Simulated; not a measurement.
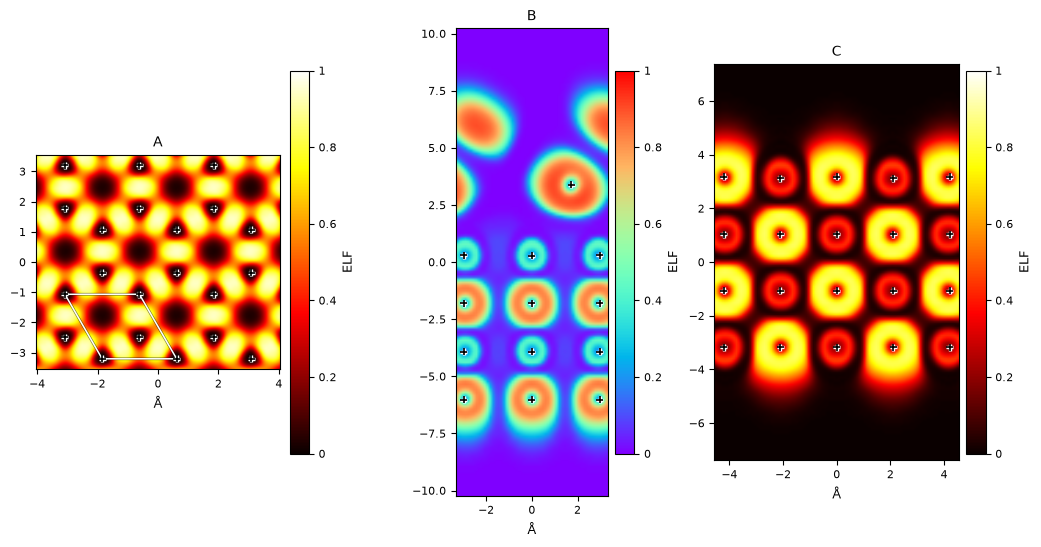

The electron localisation function of 3 systems, each on a plane through atoms (crosses mark nuclei in the plane).

The calculation used DFT PBE+D3(BJ), scalar-relativistic, plane waves, PAW.

System 1: MgO (slab), the (11̄0) plane of the calculation cell, a cut from vacuum to vacuum. Relaxed with some atoms held in place (force components of up to 0.5 eV/Å remain on those).

System 2: C, the (001) plane of the conventional cell. Space group P6₃/mmc.

System 3: Mg16SiCl4O16 (slab), the (010) plane of the calculation cell, a cut from vacuum to vacuum. Relaxed with some atoms held in place (force components of up to 0.5 eV/Å remain on those).

```yaml
crystal:
  lattice:
    - [5.95062, 0.00000, 0.00000]
    - [0.00000, 5.95062, 0.00000]
    - [0.00000, 0.00000, 27.01828]
  atoms:
    - { symbol: Mg, position: [0.25000, 0.25000, 0.29610] }
    - { symbol: Mg, position: [0.25000, 0.75000, 0.29610] }
    - { symbol: Mg, position: [0.75000, 0.25000, 0.29610] }
    - { symbol: Mg, position: [0.75000, 0.75000, 0.29610] }
    - { symbol: O, position: [0.50000, 0.50000, 0.29610] }
    - { symbol: O, position: [0.50000, 0.00000, 0.29610] }
    - { symbol: O, position: [0.00000, 0.50000, 0.29610] }
    - { symbol: O, position: [0.00000, 0.00000, 0.29610] }
    - { symbol: Mg, position: [0.50000, 0.50000, 0.37396] }
    - { symbol: Mg, position: [0.50000, 0.00000, 0.37396] }
    - { symbol: Mg, position: [0.00000, 0.50000, 0.37396] }
    - { symbol: Mg, position: [0.00000, 0.00000, 0.37396] }
    - { symbol: O, position: [0.75000, 0.75000, 0.37396] }
    - { symbol: O, position: [0.75000, 0.25000, 0.37396] }
    - { symbol: O, position: [0.25000, 0.75000, 0.37396] }
    - { symbol: O, position: [0.25000, 0.25000, 0.37396] }
    - { symbol: Mg, position: [0.74994, 0.74991, 0.45221] }
    - { symbol: Mg, position: [0.75001, 0.24988, 0.45220] }
    - { symbol: Mg, position: [0.24977, 0.74999, 0.45215] }
    - { symbol: Mg, position: [0.24983, 0.25009, 0.45222] }
    - { symbol: O, position: [0.00007, 0.99962, 0.45201] }
    - { symbol: O, position: [0.99996, 0.50028, 0.45202] }
    - { symbol: O, position: [0.49973, 0.99961, 0.45191] }
    - { symbol: O, position: [0.49984, 0.50032, 0.45191] }
    - { symbol: Mg, position: [0.99946, 0.00038, 0.52976] }
    - { symbol: Mg, position: [0.99994, 0.49984, 0.52972] }
    - { symbol: Mg, position: [0.49987, 0.00010, 0.52934] }
    - { symbol: Mg, position: [0.49973, 0.49942, 0.52942] }
    - { symbol: O, position: [0.25054, 0.25081, 0.53102] }
    - { symbol: O, position: [0.24995, 0.75025, 0.53193] }
    - { symbol: O, position: [0.74960, 0.24914, 0.53097] }
    - { symbol: O, position: [0.74927, 0.74974, 0.53154] }
    - { symbol: Si, position: [0.90408, 0.22529, 0.68435] }
    - { symbol: Cl, position: [0.63906, 0.04426, 0.71023] }
    - { symbol: Cl, position: [0.78986, 0.49126, 0.64419] }
    - { symbol: Cl, position: [0.10054, 0.02242, 0.64145] }
    - { symbol: Cl, position: [0.09082, 0.34421, 0.74198] }
```

Question: Which map belongs to which system?

Answer: Panel A is system 2, C: the plane holds C. C–C (1.42 Å): the ELF peaks at about 0.95 between the atoms; a covalent bond. Panel B is system 3, Mg16SiCl4O16: the plane holds O, Mg and Cl. Mg–O (2.10 Å): the ELF peaks at about 0.85 in the valence shell of O, 0.7 Å from its nucleus, and is about 0.30 at the midpoint: a largely ionic contact. Panel C is system 1, MgO: the plane holds Mg and O. Mg–O (2.10 Å): the ELF peaks at about 0.85 in the valence shell of O, 0.6 Å from its nucleus, and is about 0.35 at the midpoint (an ionic contact with no shared pair).

Wall-clock times: PBE+D3(BJ) single point (4 atoms), 7.5 s on 2 threads; PBE+D3(BJ) relaxation (2 runs, 32 to 37 atoms), 41 s to 9.4 min each on 4 threads. They ran on various Arm Neoverse and Intel Xeon processors. Launch command of the longest: `dft run input.yaml --threads 4 --pin off --max-ram 10240MiB --backend cpu --events-out ev --progress --plain --runs-dir out`. This isn't a like-for-like benchmark. The hosts were shared with other jobs. The program was a development build.
